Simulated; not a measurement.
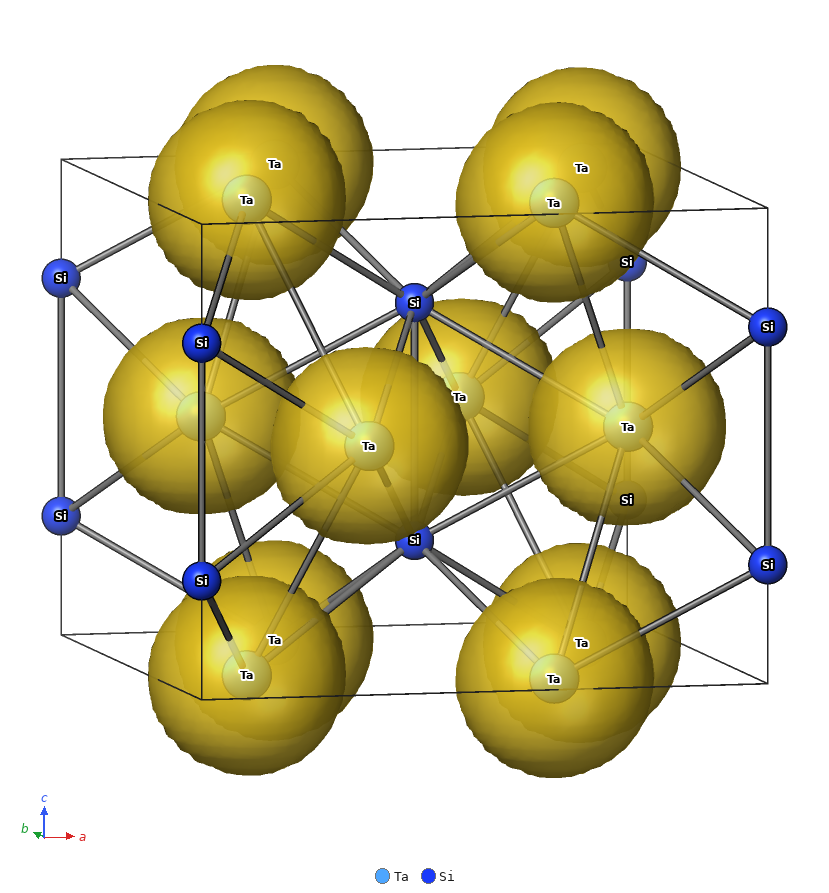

*Ta$_{2}$Si. Isosurface of the valence charge density (pseudo) at 0.5 e/Å³ (yellow), seen slightly off an axis. Sticks mark near contacts.*

Space group I4/mcm; a cell that goes back to a database of computed crystals (as listed there, or changed since), not necessarily the ambient phase.

Theory: DFT PBE, scalar-relativistic, plane waves, PAW.

Core electrons are frozen (PAW), and the valence fields are smoothed inside the atomic spheres.

Input

```
crystal:
  lattice:
    - [-3.0877629443, 3.0877629443, 2.5236412193]
    - [3.0877629443, -3.0877629443, 2.5236412193]
    - [3.0877629443, 3.0877629443, -2.5236412193]
  atoms:
    - { symbol: Ta, position: [0.66359321, 0.83640679, 0.5] }
    - { symbol: Ta, position: [0.83640679, 0.33640679, 0.17281358] }
    - { symbol: Ta, position: [0.33640679, 0.16359321, 0.5] }
    - { symbol: Ta, position: [0.16359321, 0.66359321, 0.82718642] }
    - { symbol: Si, position: [0.25, 0.25, 0.0] }
    - { symbol: Si, position: [0.75, 0.75, 0.0] }
basis:
  ecutwfc: 420
kpoints:
  mp_grid: { grid: [10, 10, 10] }
hamiltonian:
  xc: pbe
scf:
  occupations: { method: gaussian, width: 0.1 }
output:
  forces: true
  stress: true
  eigenvalues: true
  write_density: true
  write_potential: true
  elf: true
  volumetric_format: npy
relax:
  adjacent_minimum: "off"
  f_tol: 0.005
  max_steps: 80
  cell: { stress_tol: 0.05 }
```

Launched as:

```sh
dft run input.yaml --threads 1 --pin off --max-ram 2560MiB --backend cpu --events-out ev --progress --plain --runs-dir out
```

Below, planes, directions and counts refer to the conventional cell (a = 6.19 Å, b = 6.19 Å, c = 5.08 Å, α = 90.00°, β = 90.00°, γ = 90.00°).

The fields are those of the relaxed geometry.

> How is the density connected at this value?

At this value the density breaks into separate islands; it holds about 60 % of the electrons treated as valence (semicore included). It bridges none of the near contacts. It is pinched off along the shortest Si–Si (2.54 Å), Ta–Si (2.64 Å), Ta–Ta (2.86 Å) and Ta–Ta (2.96 Å) contacts. On the grid the lowest density along these lines, outside the cores, is 0.38 e/Å³ (Si–Si, 2.54 Å), 0.35 e/Å³ (Ta–Si, 2.64 Å), 0.31 e/Å³ (Ta–Ta, 2.86 Å) and 0.29 e/Å³ (Ta–Ta, 2.96 Å).

> Does the calculation give a band gap?

It is metallic or semimetallic at this level of theory: no gap opens.
